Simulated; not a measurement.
# Single-point calculation, with input and output: VS

System: VS (4 atoms in the cell).
Method: DFT PBE, scalar-relativistic, plane waves, PAW, spin-polarised.

The structure derives from an entry of the Crystallography Open Database. It belongs to a series of runs on one base structure; here: antiferromagnetic in the cell, signs +-. Figures and captions count atoms from 1; the log counts them from 0 in places.

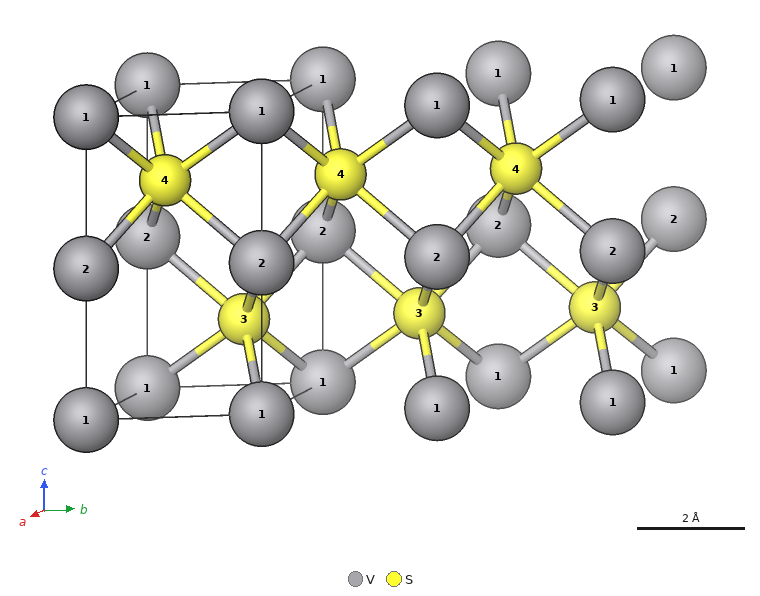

Fig. 1: The input geometry (ball-and-stick view of the cell of the calculation, repeated 1 × 3 × 1, seen slightly off an axis; atoms are numbered from 1 in the order of the input). Near neighbours in the crystal (not all of them lie inside the picture): V has 6 S at 2.41 Å; S has 6 V at 2.41 Å.

Results in brief

- outcome: converged
- space group (tolerance 0.01 Å): P6₃/mmc (194)
- electrons treated: 38
- free energy: −7632.2718 eV
- Fermi energy: 14.478 eV
- gap on the k-point mesh: none (metallic)
- net moment of the cell: 0.00 μB
- integrated absolute moment: 0.00 μB
- pressure: −3.77 GPa
- largest force (length of the vector): under 0.001 eV/Å
- hardware: 1 thread of Arm Neoverse V2, 24 GiB of memory available, shared host
- wall time: 48 s
- peak memory: 0.53 GiB

Notes

Warnings of the run: starting moments were lost or changed.

The input
```yaml
crystal:
  lattice:
    - [3.3399979005, 0.0, 0.0]
    - [-1.6699989502, 2.8925230304, 0.0]
    - [0.0, 0.0, 5.785]
  atoms:
    - { symbol: V, position: [0.0, 0.0, 0.0], spin: 2.0 }
    - { symbol: V, position: [0.0, 0.0, 0.5], spin: -2.0 }
    - { symbol: S, position: [0.3333333333, 0.6666666667, 0.25] }
    - { symbol: S, position: [0.6666666667, 0.3333333333, 0.75] }
basis:
  ecutwfc: 420
kpoints:
  mp_grid: { grid: [12, 12, 8] }
hamiltonian:
  xc: pbe
scf:
  occupations: { method: gaussian, width: 0.1 }
  lower_state_search: "off"
output:
  forces: true
  stress: true
  eigenvalues: true
  populations: true
magnetization:
  spin_polarized: true
```

Launched with:
```bash
dft run input.yaml --threads 1 --pin off --max-ram 2560MiB --backend cpu --events-out ev --progress --plain --runs-dir out
```

Log
```
Engine: dft, aarch64-unknown-linux-gnu
Pseudopotentials: kind: paw
Pseudopotential: V, paw, valence charge 13, recommended cutoff 420 eV (normal), V.paw
Pseudopotential: S, paw, valence charge 6, recommended cutoff 420 eV (normal), S.paw
Functional definition: PBE
  parameter kappa = 0.804
  parameter beta = 0.06672455060314922
  exchange = pbe_x(kappa = kappa, mu = beta*pi^2/3)
  correlation = pbe_c(beta = beta)
Crystal: 4 atoms, lattice volume = 55.889 Å³
Basis set: ecut = 420 eV, 1135 PW (Γ), exchange–correlation on 48×48×80 points (8 copies of the dense FFT grid, shifted against one another)
Bands: 26, of which v1, the nominal top of the filled ones, is band 19 counted from 1 (18 counted from 0)
Symmetry: 12 space group operations
Space group: P-3m1 (ITA 164), of the structure as read, at distance tolerance 3.8e-5 Å
Magnetic group: BNS 194.269 (UNI 1499), of the structure as read, at distance tolerance 3.8e-5 Å
k-points: 131 of 1152
Non-local potential: V, projectors of the file, l = 0: 3, l = 1: 2, l = 2: 3, l = 3: 1
Non-local potential: S, projectors of the file, l = 0: 2, l = 1: 2, l = 2: 2
PAW form: soft (Blöchl's): semilocal exchange-correlation on the pseudo side does not see the compensation charge
PAW one-centre angular grid: V, 590 points (default); XC on 64 Gauss nodes
PAW one-centre angular grid: S, 110 points (default); XC on 64 Gauss nodes
Initial density: superposition of atomic densities (chi_scale 0.1, normalization cell, long waves kept (reshape's long-wave potential 0.00 eV rms))
Starting moments: Σ|m| = 4 μB on 2 of 4 sites
Starting magnetic order: altermagnet, g-wave, bulk spin-momentum locking; spin-degenerate planes through Γ normal to [0 0 1], [1 -1 0], [1 2 0], [2 1 0] of the run's lattice
Initial wavefunctions: pseudopotential atomic-orbital guess
Functional: x = pbe(κ = 0.804, μ = 0.2195149727645171), c = pbe(β = 0.06672455060314922)
SCF iter   1: F=—  HF=-7632.657718 eV  |F-HF|=—  |Δ(HF+E_count)|=         —  Δρ=5.31e-2 (↑5.31e-2 ↓5.31e-2)  dr2=5.28e0  dr2_m=5.19e-1  M=0.000 μB ∫|m|=3.227 μB  β_m=0.30  ethr=3.10e-3  ⟨swp⟩=5.0  Hψ=26254  notcnv=0
preconditioner: auto → Kerker (q_TF=auto, 2.558 Å⁻¹)  [metal: Δε(μ)=0.009 eV  Ē_g=6.941 eV  σ=0.100 eV  W_gap=0.05  n_scr=22 (ndim 8)  ℏωp=23.3 eV  f_vac=0.000  D(μ)=5.49/eV (n_scr^D=66)]
spin=Collinear: Kerker preconditioning applied to the charge; magnetization (m = ρ↑ − ρ↓) channel mixes plain (no charge-response kernel on spin).
SCF iter   2: F=—  HF=-7632.068414 eV  |F-HF|=—  |Δ(HF+E_count)|=   5.89e-1  Δρ=3.77e-2 (↑3.77e-2 ↓3.77e-2)  dr2=6.84e-1  dr2_m=6.02e-1  M=0.000 μB ∫|m|=2.826 μB  β_m=0.30  ethr=3.10e-3  ⟨swp⟩=2.8  Hψ=14244  notcnv=0  defer=388
SCF iter   3: F=—  HF=-7632.057063 eV  |F-HF|=—  |Δ(HF+E_count)|=   1.14e-2  Δρ=3.14e-2 (↑3.14e-2 ↓3.14e-2)  dr2=1.66e-1  dr2_m=4.61e-1  M=-0.000 μB ∫|m|=2.629 μB  β_m=0.30  ethr=1.80e-3  ⟨swp⟩=2.0  Hψ=9317  notcnv=0  defer=384
SCF iter   4: F=—  HF=-7632.081161 eV  |F-HF|=—  |Δ(HF+E_count)|=   2.41e-2  Δρ=2.47e-2 (↑2.46e-2 ↓2.47e-2)  dr2=2.28e-2  dr2_m=3.07e-1  M=0.001 μB ∫|m|=2.498 μB  β_m=0.30  ethr=4.37e-4  ⟨swp⟩=2.1  Hψ=13562  notcnv=0  defer=356
SCF iter   5: F=—  HF=-7632.123041 eV  |F-HF|=—  |Δ(HF+E_count)|=   4.19e-2  Δρ=2.03e-2 (↑2.03e-2 ↓2.01e-2)  dr2=9.05e-3  dr2_m=2.07e-1  M=-0.002 μB ∫|m|=2.394 μB  β_m=0.30  ethr=6.01e-5  ⟨swp⟩=2.1  Hψ=8486  notcnv=0  defer=352
SCF iter   6: F=—  HF=-7632.149803 eV  |F-HF|=—  |Δ(HF+E_count)|=   2.68e-2  Δρ=1.74e-2 (↑1.60e-2 ↓1.74e-2)  dr2=3.02e-3  dr2_m=1.43e-1  M=0.010 μB ∫|m|=2.300 μB  β_m=0.30  ethr=2.38e-5  ⟨swp⟩=2.0  Hψ=9417  notcnv=0  defer=352
SCF iter   7: F=—  HF=-7632.169361 eV  |F-HF|=—  |Δ(HF+E_count)|=   1.96e-2  Δρ=1.45e-2 (↑1.45e-2 ↓1.42e-2)  dr2=5.70e-4  dr2_m=1.05e-1  M=-0.001 μB ∫|m|=2.206 μB  β_m=0.30  ethr=7.95e-6  ⟨swp⟩=2.1  Hψ=9881  notcnv=0  defer=352
SCF iter   8: F=—  HF=-7632.183928 eV  |F-HF|=—  |Δ(HF+E_count)|=   1.46e-2  Δρ=1.25e-2 (↑1.25e-2 ↓1.24e-2)  dr2=2.14e-4  dr2_m=7.94e-2  M=0.001 μB ∫|m|=2.119 μB  β_m=0.30  ethr=1.50e-6  ⟨swp⟩=2.0  Hψ=11373  notcnv=0  defer=352
SCF iter   9: F=—  HF=-7632.194409 eV  |F-HF|=—  |Δ(HF+E_count)|=   1.05e-2  Δρ=1.08e-2 (↑1.08e-2 ↓1.08e-2)  dr2=8.93e-5  dr2_m=5.99e-2  M=0.001 μB ∫|m|=2.042 μB  β_m=0.30  ethr=5.63e-7  ⟨swp⟩=2.0  Hψ=11375  notcnv=0  defer=352
SCF iter  10: F=—  HF=-7632.202494 eV  |F-HF|=—  |Δ(HF+E_count)|=   8.08e-3  Δρ=9.50e-3 (↑9.50e-3 ↓9.49e-3)  dr2=1.42e-5  dr2_m=4.62e-2  M=0.001 μB ∫|m|=1.970 μB  β_m=0.30  ethr=2.35e-7  ⟨swp⟩=2.0  Hψ=11749  notcnv=0  defer=362
Mixer restart at iter 10: flushing history
spin-set hold released at iteration 10 (site moments contracting): the magnetisation degrees of freedom join the quasi-Newton model from the next iteration; the mixer history was flushed
SCF iter  11: F=—  HF=-7632.208986 eV  |F-HF|=—  |Δ(HF+E_count)|=   6.49e-3  Δρ=8.56e-3 (↑8.55e-3 ↓8.56e-3)  dr2=1.30e-4  dr2_m=3.74e-2  M=0.001 μB ∫|m|=1.899 μB  β_m=0.25  ethr=3.75e-8  ⟨swp⟩=2.9  Hψ=12716  notcnv=0  defer=363
SCF iter  12: F=—  HF=-7632.227306 eV  |F-HF|=—  |Δ(HF+E_count)|=   1.83e-2  Δρ=5.92e-3 (↑5.92e-3 ↓5.70e-3)  dr2=3.31e-4  dr2_m=1.72e-2  M=-0.000 μB ∫|m|=1.645 μB  β_m=0.44  ethr=3.75e-8  ⟨swp⟩=3.9  Hψ=16298  notcnv=0  defer=361
SCF iter  13: F=—  HF=-7632.246364 eV  |F-HF|=—  |Δ(HF+E_count)|=   1.91e-2  Δρ=3.51e-3 (↑2.30e-3 ↓3.51e-3)  dr2=1.87e-3  dr2_m=4.27e-3  M=0.003 μB ∫|m|=1.217 μB  β_m=0.78  ethr=3.75e-8  ⟨swp⟩=4.0  Hψ=17746  notcnv=0  defer=362
SCF iter  14: F=—  HF=-7632.257614 eV  |F-HF|=—  |Δ(HF+E_count)|=   1.12e-2  Δρ=5.07e-3 (↑5.07e-3 ↓1.54e-3)  dr2=3.95e-2  dr2_m=2.40e-3  M=-0.007 μB ∫|m|=0.911 μB  β_m=0.35  ethr=3.75e-8  ⟨swp⟩=3.7  Hψ=17554  notcnv=0  defer=353  recentre
SCF iter  15: F=—  HF=-7632.254530 eV  |F-HF|=—  |Δ(HF+E_count)|=   3.08e-3  Δρ=2.04e-3 (↑1.76e-3 ↓2.04e-3)  dr2=3.53e-4  dr2_m=1.78e-3  M=0.001 μB ∫|m|=0.935 μB  β_m=0.59  ethr=3.75e-8  ⟨swp⟩=3.1  Hψ=14954  notcnv=0  defer=348
SCF iter  16: F=—  HF=-7632.265601 eV  |F-HF|=—  |Δ(HF+E_count)|=   1.11e-2  Δρ=1.25e-3 (↑1.16e-3 ↓1.25e-3)  dr2=1.22e-4  dr2_m=7.13e-4  M=0.001 μB ∫|m|=0.491 μB  β_m=0.72  ethr=3.75e-8  ⟨swp⟩=4.0  Hψ=18106  notcnv=0  defer=348
SCF iter  17: F=—  HF=-7632.271497 eV  |F-HF|=—  |Δ(HF+E_count)|=   5.90e-3  Δρ=7.07e-4 (↑6.35e-4 ↓7.07e-4)  dr2=1.65e-4  dr2_m=1.73e-4  M=0.000 μB ∫|m|=0.079 μB  β_m=0.96  ethr=3.75e-8  ⟨swp⟩=3.9  Hψ=19716  notcnv=0  defer=382
SCF iter  18: F=—  HF=-7632.271854 eV  |F-HF|=—  |Δ(HF+E_count)|=   3.57e-4  Δρ=3.89e-4 (↑3.87e-4 ↓3.89e-4)  dr2=2.27e-4  dr2_m=1.43e-5  M=0.001 μB ∫|m|=0.012 μB  β_m=0.81  ethr=3.75e-8  ⟨swp⟩=3.0  Hψ=14114  notcnv=0  defer=384
SCF iter  19: F=—  HF=-7632.271812 eV  |F-HF|=—  |Δ(HF+E_count)|=   4.24e-5  Δρ=2.65e-4 (↑2.65e-4 ↓2.64e-4)  dr2=7.40e-5  dr2_m=1.41e-5  M=0.000 μB ∫|m|=0.043 μB  β_m=0.90  ethr=3.75e-8  ⟨swp⟩=2.7  Hψ=12056  notcnv=0  defer=384
SCF iter  20: F=—  HF=-7632.271830 eV  |F-HF|=—  |Δ(HF+E_count)|=   1.81e-5  Δρ=4.67e-5 (↑2.70e-5 ↓4.67e-5)  dr2=1.76e-6  dr2_m=3.21e-7  M=0.000 μB ∫|m|=0.006 μB  β_m=0.95  ethr=3.75e-8  ⟨swp⟩=2.1  Hψ=11642  notcnv=0  defer=385
SCF iter  21: F=—  HF=-7632.271830 eV  |F-HF|=—  |Δ(HF+E_count)|=   2.75e-7  Δρ=4.39e-5 (↑4.35e-5 ↓4.39e-5)  dr2=1.53e-6  dr2_m=4.89e-7  M=0.000 μB ∫|m|=0.007 μB  β_m=0.95  ethr=4.63e-9  ⟨swp⟩=2.1  Hψ=11659  notcnv=0  defer=385
iter 22 did not close the SCF: its close was put off for a magnetic moment that had not settled (scf_convergence_deferred on its scf_iter line)
SCF iter  22: F=-7632.271831 eV  HF=-7632.271831 eV  |F-HF|=2.00e-8  |Δ(HF+E_count)|=   8.74e-7  Δρ=3.66e-6 (↑3.66e-6 ↓3.26e-6)  dr2=2.32e-8  dr2_m=2.23e-9  M=0.000 μB ∫|m|=0.000 μB  β_m=0.97  ethr=2.63e-10  ⟨swp⟩=7.6  Hψ=30408  notcnv=0
iter 23 did not close the SCF: its close was put off for a magnetic moment that had not settled (scf_convergence_deferred on its scf_iter line)
SCF iter  23: F=-7632.271831 eV  HF=-7632.271831 eV  |F-HF|=6.37e-8  |Δ(HF+E_count)|=  3.87e-10  Δρ=6.62e-6 (↑6.62e-6 ↓3.91e-6)  dr2=6.97e-8  dr2_m=4.01e-9  M=0.000 μB ∫|m|=0.001 μB  β_m=0.90  ethr=6.10e-11  ⟨swp⟩=1.9  Hψ=20780  notcnv=0  recentre
iter 24 did not close the SCF: its close was put off for a magnetic moment that had not settled (scf_convergence_deferred on its scf_iter line)
SCF iter  24: F=-7632.271831 eV  HF=-7632.271831 eV  |F-HF|=4.89e-9  |Δ(HF+E_count)|=   3.02e-9  Δρ=1.74e-6 (↑1.74e-6 ↓1.68e-6)  dr2=5.75e-9  dr2_m=6.64e-10  M=0.000 μB ∫|m|=0.000 μB  β_m=0.95  ethr=6.10e-11  ⟨swp⟩=2.0  Hψ=19934  notcnv=0
iter 25 did not close the SCF: its close was put off for a magnetic moment that had not settled (scf_convergence_deferred on its scf_iter line)
SCF iter  25: F=-7632.271831 eV  HF=-7632.271831 eV  |F-HF|=3.15e-10  |Δ(HF+E_count)|=   1.10e-9  Δρ=9.86e-7 (↑4.78e-7 ↓9.86e-7)  dr2=4.21e-10  dr2_m=2.19e-10  M=0.000 μB ∫|m|=0.000 μB  β_m=0.97  ethr=1.51e-11  ⟨swp⟩=1.4  Hψ=15611  notcnv=0
iter 26 did not close the SCF: its close was put off for a magnetic moment that had not settled (scf_convergence_deferred on its scf_iter line)
SCF iter  26: F=-7632.271831 eV  HF=-7632.271831 eV  |F-HF|=2.82e-11  |Δ(HF+E_count)|=  3.41e-10  Δρ=4.46e-7 (↑4.46e-7 ↓2.83e-7)  dr2=6.20e-11  dr2_m=5.78e-11  M=0.000 μB ∫|m|=0.000 μB  β_m=0.99  ethr=1.11e-12  ⟨swp⟩=1.0  Hψ=19163  notcnv=0
SCF iter  27: F=-7632.271831 eV  HF=-7632.271831 eV  |F-HF|=4.46e-11  |Δ(HF+E_count)|=  1.04e-10  Δρ=2.64e-7 (↑2.64e-7 ↓9.93e-8)  dr2=4.79e-11  dr2_m=7.81e-12  M=0.000 μB ∫|m|=0.000 μB  ethr=1.00e-12  ⟨swp⟩=1.0  Hψ=16396  notcnv=0
WARN: the starting moments were not kept: the SCF closed with an absolute magnetisation of 2.2e-5 μB, where they sum to 4 μB in size (2 sites). That is at most 0.1 of that sum. Measured as dr2_m measures the in/out step, that magnetisation stands 2.1e-10 eV from none, at or under the dr2_threshold of 1.0e-7 eV: it is no larger than a step whose dr2_m would equal this threshold. The system may hold no moment; this SCF shows only that its start led to no more than that. To try another start: raise the starting moments (crystal.atoms[].spin, magnetization.per_species, magnetization.initial_magnetization, or on a non-collinear deck that types none of these the spinor_matrix: blocks that start its atoms; where the total moment is fixed, keep their sum and leave initial_magnetization as it is; typed ones take the place of any that the run laid by itself, positive ones on a crystal's lanthanoids without a Hubbard term where scf.initial_density.shell_occupations: [] is typed) or, if the notice of its spin-set hold's release reads "site moments contracting" or "site moments show no strong build", lengthen the hold (scf.mixing.spin_hold: { on: { confirm: 4 } }). Each may lead to a state that holds a moment. A second SCF, from the converged charge density, with the starting moments and any scf.initial_density.shell_occupations laid on it anew, would have followed, and was not run: the deck does not ask for one (magnetization.retry_lost_moments is false, the default). To let it run, set magnetization.retry_lost_moments: true and run the deck again, where that key's refused combinations let it; where memory then withholds it, that run's warning says so.
SCF 1 converged in 27 iterations: F = -7632.271831 eV  dr2 = 4.79e-11
  greatest PAW one-centre occupation: 0.999 electrons in one spin orbital (limit 2), on the V atom at site 0 (counted from 0), in its partial waves of l = 0
```

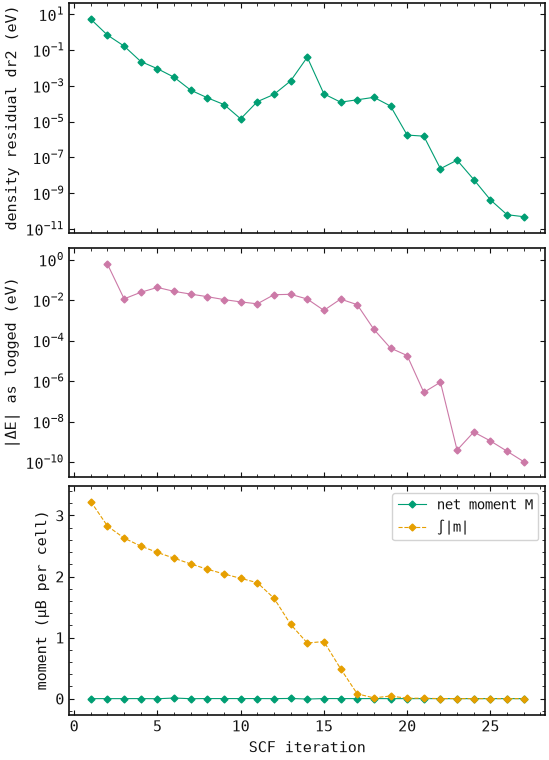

Fig. 2: Convergence of the self-consistent field: density residual dr2, size of the energy change and magnetic moment against the SCF iteration. The residual falls unevenly and jumps up by a factor of two or more 5 times on the way down. The net moment stays at 0.0 μB per cell, and ∫|m| falls to zero.

```
SCF converged after 27 iterations
Magnetization: 0.0000 μB (19.0000 up, 19.0000 down)
Absolute magnetization: 0.0000 μB (∫|ρ↑−ρ↓|, with the PAW one-centre terms)
Spin contamination: 0.0000 ħ² per cell (⟨S²⟩ above its minimum at these occupations)
Per-site moments (μB) at R_I (Å): [(1.294067469021387e-5, 0.9943019416974271), (5.504623233057332e-6, 0.9943019416974271), (-1.353678589031471e-7, 0.9943019416974271), (-1.35367858923729e-7, 0.9943019416974271)]
Free energy (F): -7632.271831 eV
Harris-Foulkes:  -7632.271831 eV  (|F-HF|=4.46e-11)
Internal energy: -7632.249806 eV  (E = F + TS)
E sigma→0 (E₀):  -7632.260819 eV
Entropy (-TS):   -0.022025 eV (-5.506 meV/atom)
Fermi energy:    14.477757 eV
--- Per-component energies (eV) ---
  E_band       = -300.100574
  E_kinetic    = 894.095558
  E_local      = -2383.052609  (includes V_loc(G=0)·N_el)
  E_nonlocal   = -32.613454
  E_hartree    = 1069.959158
  E_xc         = -457.440505
  E_vxc        = -509.070755  (∫ρ·V_xc dr)
  E_paw        = -3428.645523  (= ΣΔE_a)
  E_vpaw       = -409.378570  (= ΣTr[D̂ρ^β])
  E_aug_tail   = 0.000533  (compensation charges beyond the density's cutoff)
  E_ewald      = -3294.552965
  E_smearing   = -0.022025  (= −TS)
  E_closure    = 0.000000  (closes the sum)
  Σ components = -7632.271831   (vs F -7632.271831, Δ=0.00e0)
--- Forces (eV/Å), atoms counted from 1 ---
  atom   1  V      0.00000000     0.00000000     0.00000000
  atom   2  V     -0.00000000     0.00000000     0.00000000
  atom   3  S      0.00000000     0.00000000    -0.00000024
  atom   4  S      0.00000000    -0.00000000     0.00000024
  max |Σ_I F_I| component: 9.25e-18 eV/Å
--- Stress (GPa, compression-positive) ---
       -9.047480      -0.000000       0.000000
        0.000000      -9.047480      -0.000000
       -0.000000      -0.000000       6.774891
  P = ⅓ Tr σ = -3.7734 GPa (-37.734 kbar)
--- Band table (eV; the first three rows and the last of 262) ---
  k-point 0 ↑: bands = ["-50.1448", "-50.1186", "-24.1771", "-23.9915", "-23.9915", "-23.9637", "-23.9637", "-23.9124", "-1.7510", "0.0298", "6.2330", "9.6352", "9.6352", "11.8912", "11.9401", "12.4479", "12.4479", "13.3917", "13.3917", "13.4331", "13.4331", "15.1598", "15.1598", "16.4007", "18.1288", "18.1288"]
  k-point 1 ↑: bands = ["-50.1438", "-50.1196", "-24.1672", "-23.9904", "-23.9904", "-23.9647", "-23.9647", "-23.9226", "-1.6996", "-0.0663", "6.4090", "9.6907", "9.6907", "11.2026", "12.0861", "12.0861", "12.4978", "13.4362", "13.4362", "13.8031", "13.8031", "15.1268", "15.1268", "16.1165", "18.0018", "18.0018"]
  k-point 2 ↑: bands = ["-50.1409", "-50.1224", "-24.1390", "-23.9874", "-23.9874", "-23.9677", "-23.9677", "-23.9517", "-1.5488", "-0.3193", "6.8989", "9.8561", "9.8561", "10.3522", "11.5109", "11.5109", "13.0235", "13.5658", "13.5658", "14.2592", "14.2592", "15.1927", "15.1927", "15.5166", "17.6381", "17.6381"]
  k-point 130 ↓: bands = ["-50.1225", "-50.1225", "-24.0439", "-24.0439", "-24.0410", "-24.0410", "-24.0257", "-24.0257", "0.3668", "0.3668", "7.6084", "7.6084", "8.3208", "8.3208", "9.2818", "9.2818", "13.7255", "13.7255", "14.7551", "14.7551", "15.5175", "15.5175", "15.5220", "15.5220", "17.9982", "17.9982"]
--- Löwdin populations: 4 sites ---
  site symbol       q [e]    m [muB]
     0      V     12.5576     0.0000
     1      V     12.5576     0.0000
     2      S      6.2289    -0.0000
     3      S      6.2289    -0.0000
  spilling = 0.011239 (of n_electrons = 38.000000)
```

File populations.tsv
```
# site	symbol	l	j	q_up	q_dn
# orbitals = lowdin
# n_electrons = 38.000000
# spilling = 0.011239
0	V	0_3S	-	0.995182	0.995183
0	V	0_4S	-	0.230298	0.230298
0	V	1_3P	-	2.997134	2.997134
0	V	2_3D	-	2.056170	2.056155
1	V	0_3S	-	0.995182	0.995182
1	V	0_4S	-	0.230298	0.230298
1	V	1_3P	-	2.997134	2.997134
1	V	2_3D	-	2.056165	2.056159
2	S	0_3S	-	0.830069	0.830069
2	S	1_3P	-	2.284381	2.284382
3	S	0_3S	-	0.830069	0.830069
3	S	1_3P	-	2.284381	2.284382
```
